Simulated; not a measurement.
Here is a crystal structure:

```xyz
6
Lattice="4.2461 0.0000 0.0000 0.0000 4.2461 0.0000 0.0000 0.0000 4.2461" Properties=species:S:1:pos:R:3 pbc="T T T"
Cu    3.1846    3.1846    3.1846
Cu    3.1846    1.0615    1.0615
Cu    1.0615    1.0615    3.1846
Cu    1.0615    3.1846    1.0615
O     2.1230    2.1230    2.1230
O     0.0000    0.0000    0.0000
```

### Work out the structure from the coordinates.

The material is Cu2O. It is primitive cubic, space group Pn-3m (No. 224). In terms of structure types, this is cuprite (Cu₂O) type. In the cell are 4 Cu, 2 O, which makes 2 formula units. Cu is linked to two O in a linear arrangement at 1.84 Å. Each O is bonded to four Cu in a tetrahedral arrangement at 1.84 Å. The bonds build a three-dimensional framework.

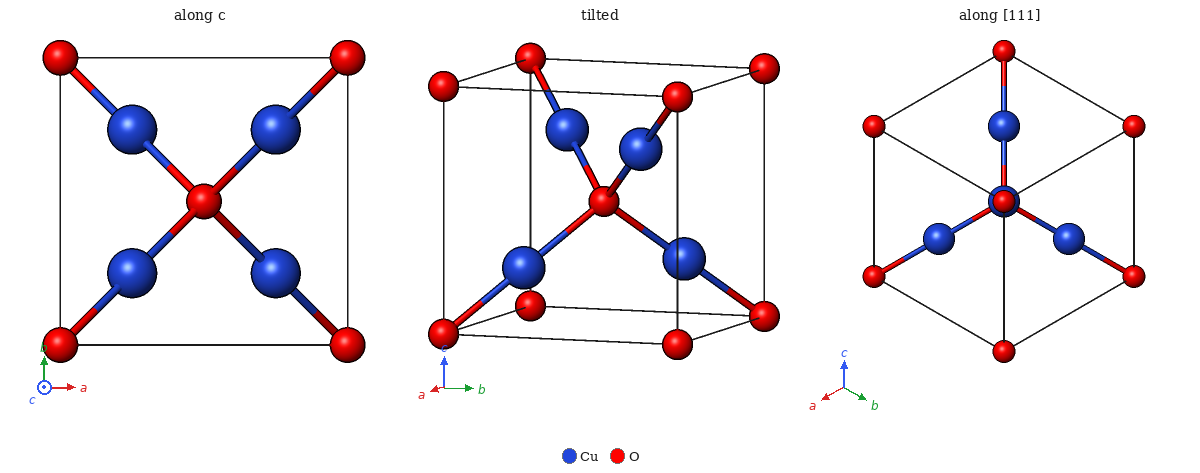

Ball-and-stick representation of a periodic structure, projected along the c axis, slightly off an axis and along [111]. The conventional unit cell is drawn as a box.

The structure comes from a structure as deposited in the Crystallography Open Database. Earlier steps of the study may have refined or changed the cell and positions. It was set up as input for a calculation with the program.

Timing: the PBEsol dynamics run behind this (24 atoms in its input) was stopped at its time limit after 7.6 min of wall time on 4 threads of Intel Xeon Platinum 8259CL (Skylake/Cascade Lake), with a peak memory of 2.2 GiB. The host was shared, and the program was a development build.
